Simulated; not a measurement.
**Run report: NbRh, single-point calculation (part 2 of 2)**

The same run, continued: NbRh (2 atoms in the cell); DFT, r2SCAN, PAW with the program's default frozen-core files, scalar-relativistic, spin-polarised; cutoff 500 eV, 14×14×10 k-mesh, Fermi–Dirac smearing of 0.03 eV, collinear spins. The structure derives from an entry of the Crystallography Open Database. It belongs to a series of runs on one base structure; here: free moments from the typed start, PAW files.

Geometry of the input (Å; fractional positions):
```
2.8420  0.0000  0.0000
0.0000  2.8420  0.0000
0.0000  0.0000  3.8090
Nb 0.0000  0.0000  0.0000
Rh 0.5000  0.5000  0.5000
```

```
this state was not tested for a lower state beside it, because the mixer in use, unlike msr1, does not test its closes by its own steps (another_mixer; see scf.mixing.algorithm and scf.lower_state_search)
SCF converged after 19 iterations
Magnetization: -0.0000 μB (15.0000 up, 15.0000 down)
Absolute magnetization: 0.0000 μB (∫|ρ↑−ρ↓|, with the PAW one-centre terms)
Spin contamination: 0.0000 ħ² per cell (⟨S²⟩ above its minimum at these occupations)
Per-site moments (μB) at R_I (Å): [(-3.536443963335522e-6, 1.1420814913356938), (-6.8870993735522314e-6, 1.1420814913356938)]
Free energy (F): -10979.802405 eV
Harris-Foulkes:  -10979.802405 eV  (|F-HF|=2.44e-9)
Internal energy: -10979.798063 eV  (E = F + TS)
E sigma→0 (E₀):  -10979.800234 eV
Entropy (-TS):   -0.004342 eV (-2.171 meV/atom)
Fermi energy:    20.596139 eV
--- Per-component energies (eV) ---
  E_band       = -176.980578
  E_kinetic    = 969.142565
  E_local      = -2365.687393  (includes V_loc(G=0)·N_el)
  E_nonlocal   = 473.258513
  E_hartree    = 822.798574
  E_xc         = -387.826726
  E_vxc        = -553.183596  (∫ρ·V_xc dr)
  E_paw        = -6694.116098  (= ΣΔE_a)
  E_vpaw       = -382.588071  (= ΣTr[D̂ρ^β])
  E_aug_tail   = 0.000629  (compensation charges beyond the density's cutoff)
  E_vtau       = 36.479762  (kinetic-family band-sum trace: ∫τ·v_τ [+ j·A + Jᵃ·Aᵃ] dr)
  E_ewald      = -3796.805736
  E_core_change = -0.562390  (= ΣΔE_core)
  E_smearing   = -0.004342  (= −TS)
  E_closure    = 0.000000  (closes the sum)
  Σ components = -10979.802405   (vs F -10979.802405, Δ=0.00e0)
--- Forces (eV/Å), atoms counted from 1 ---
  atom   1  Nb    -0.00000000    -0.00000000     0.00000000
  atom   2  Rh     0.00000000     0.00000000     0.00000000
  max |Σ_I F_I| component: 6.11e-30 eV/Å
--- Stress (GPa, compression-positive) ---
        3.528523       0.000000       0.000000
        0.000000       3.528523       0.000000
        0.000000       0.000000       5.008181
  P = ⅓ Tr σ = 4.0217 GPa (40.217 kbar)
--- Band table (eV; the first three rows and the last of 432) ---
  k-point 0 ↑: bands = ["-60.1586", "-36.1328", "-27.3206", "-27.1036", "-27.1036", "-11.4857", "-10.9203", "-10.9203", "13.1752", "14.8364", "15.3433", "18.2092", "18.2092", "19.6101", "19.8097", "21.9053", "24.9265", "24.9265", "25.2609", "25.2830"]
  k-point 1 ↑: bands = ["-60.1586", "-36.1333", "-27.3194", "-27.1035", "-27.1035", "-11.4961", "-10.9210", "-10.9210", "13.3296", "14.9282", "15.4071", "18.2639", "18.2639", "19.4793", "19.8246", "21.7344", "24.6788", "24.6788", "24.8800", "25.2487"]
  k-point 2 ↑: bands = ["-60.1585", "-36.1345", "-27.3160", "-27.1031", "-27.1031", "-11.5233", "-10.9230", "-10.9230", "13.7745", "15.1839", "15.5922", "18.4185", "18.4185", "19.1249", "19.8643", "21.2193", "23.9932", "24.0805", "24.0805", "25.1587"]
  k-point 215 ↓: bands = ["-60.1168", "-35.8853", "-27.3194", "-27.3194", "-27.2719", "-11.8342", "-11.8342", "-11.3374", "16.2299", "16.9720", "17.2085", "17.2085", "18.5819", "18.5819", "19.2306", "21.2225", "23.6100", "26.7894", "29.7680", "31.4234"]
--- Löwdin populations: 2 sites ---
  site symbol       q [e]    m [muB]
     0     Nb     12.9121    -0.0000
     1     Rh     16.9202    -0.0000
  spilling = 0.005589 (of n_electrons = 30.000000)
```

## File populations.tsv
```
# site	symbol	l	j	q_up	q_dn
# orbitals = lowdin
# n_electrons = 30.000000
# spilling = 0.005589
0	Nb	0_4S	-	0.956144	0.956144
0	Nb	0_5S	-	0.390320	0.390319
0	Nb	1_4P	-	2.990206	2.990206
0	Nb	2_4D	-	2.119398	2.119403
1	Rh	0_4S	-	0.991204	0.991204
1	Rh	0_5S	-	0.361527	0.361527
1	Rh	1_4P	-	2.993493	2.993493
1	Rh	2_4D	-	4.113875	4.113881
```

## File v_z.tsv
```
# z_ang	v_es[eV]	v_tot_up[eV]	v_tot_dn[eV]
# format = dft-planar-average/11
# xc	r2scan
# density_cutoff_ev	2000
# datasets	Nb=:simpson_from_first_knot:soft:shift=0	Rh=:simpson_from_first_knot:soft:shift=0
# lattice	2.842000000	0.000000000	0.000000000
# lattice	0.000000000	2.842000000	0.000000000
# lattice	0.000000000	0.000000000	3.809000000
# sites	2
# site	41	0.000000000	0.000000000	0.000000000
# site	45	1.421000000	1.421000000	1.904500000
0.000000	-3.991336e-1	-1.604698e1	-1.604697e1
0.126967	2.272185e-1	-1.535726e1	-1.535725e1
0.253933	2.010138e0	-1.337658e1	-1.337657e1
0.380900	4.693295e0	-1.025347e1	-1.025345e1
0.507867	7.897838e0	-6.287336e0	-6.287317e0
0.634833	1.116314e1	-2.173843e0	-2.173828e0
0.761800	1.397896e1	1.365555e0	1.365560e0
0.888767	1.586925e1	3.767257e0	3.767260e0
1.015733	1.634387e1	4.175321e0	4.175328e0
1.142700	1.517750e1	2.408881e0	2.408889e0
1.269667	1.270659e1	-8.505671e-1	-8.505523e-1
1.396633	9.548824e0	-5.001114e0	-5.001098e0
1.523600	6.367585e0	-9.100607e0	-9.100596e0
1.650567	3.715508e0	-1.239043e1	-1.239042e1
1.777533	1.973169e0	-1.453940e1	-1.453937e1
1.904500	1.366044e0	-1.527592e1	-1.527589e1
2.031467	1.973169e0	-1.453940e1	-1.453937e1
2.158433	3.715508e0	-1.239043e1	-1.239042e1
2.285400	6.367585e0	-9.100607e0	-9.100596e0
2.412367	9.548824e0	-5.001114e0	-5.001098e0
2.539333	1.270659e1	-8.505671e-1	-8.505523e-1
2.666300	1.517750e1	2.408881e0	2.408889e0
2.793267	1.634387e1	4.175321e0	4.175328e0
2.920233	1.586925e1	3.767257e0	3.767260e0
3.047200	1.397896e1	1.365555e0	1.365560e0
3.174167	1.116314e1	-2.173843e0	-2.173828e0
3.301133	7.897838e0	-6.287336e0	-6.287317e0
3.428100	4.693295e0	-1.025347e1	-1.025345e1
3.555067	2.010138e0	-1.337658e1	-1.337657e1
3.682033	2.272185e-1	-1.535726e1	-1.535725e1
```

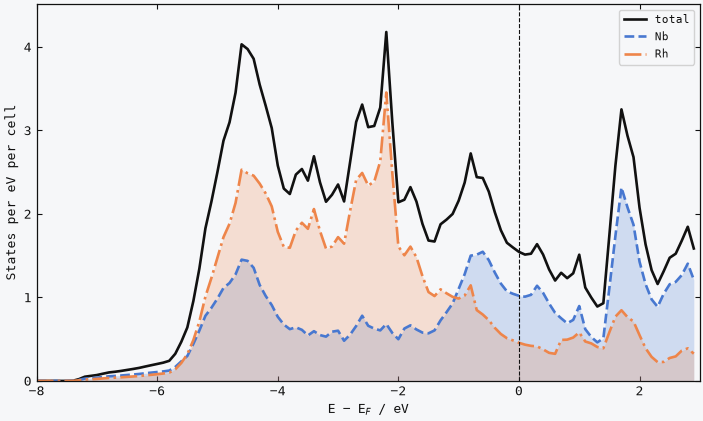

**Figure 1.** Density of states (projected on Löwdin-orthogonalised atomic shells), with energies from the Fermi level. There are states at the Fermi level: a metal at this level of theory.

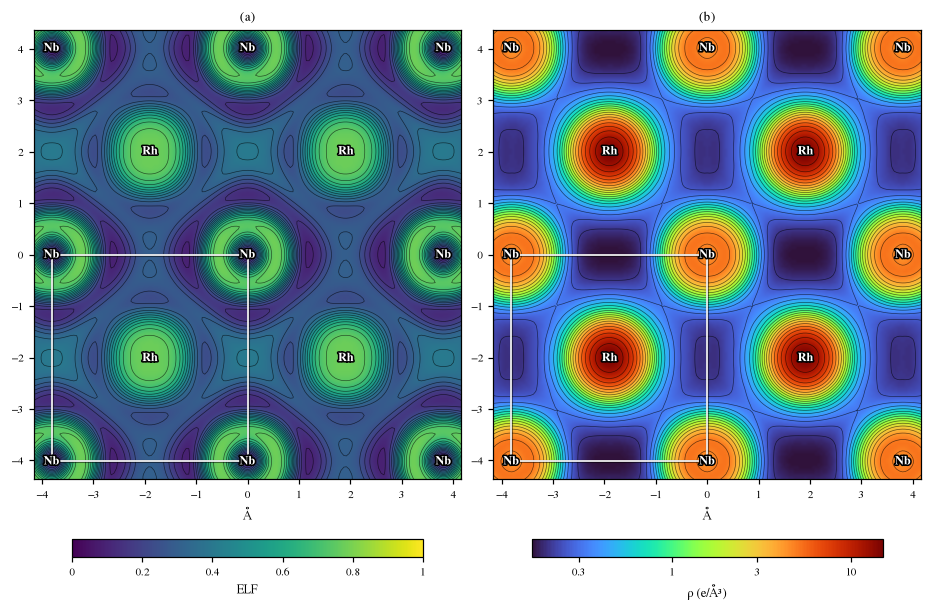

**Figure 2.** (a) electron localisation function; (b) valence electron density on the (110) plane of the conventional cell. The section cuts through Nb and Rh sites. Nb–Rh (2.77 Å): ρ at the midpoint is about 0.33 e/Å³; the ELF is about 0.25 at the midpoint; no localised pair between them. Away from the nuclei the density in this plane falls to 0.16 e/Å³ at its lowest. The strong features right at Nb and Rh lie inside the PAW spheres (semicore, d or f shells) and say nothing about bonding. The plotted fields are those of the smooth pseudo-waves, so they aren't physical inside the PAW spheres.

## Results in brief

```tsv
quantity	value
outcome	converged
space group (tolerance 0.01 Å)	P4/mmm (123)
electrons treated	30
free energy	−10979.8024 eV
Fermi energy	20.596 eV
net moment of the cell	0.00 μB
integrated absolute moment	0.00 μB
pressure	4.02 GPa
electronic character	metal
largest force (length of the vector)	under 0.001 eV/Å
wall time	95 s
peak memory	0.58 GiB
```

## Remarks

The program warns: starting moments were lost or changed; no lower state was ruled out.

Hardware used: one thread of Arm Neoverse V1. The host was shared, and the program was a development build.
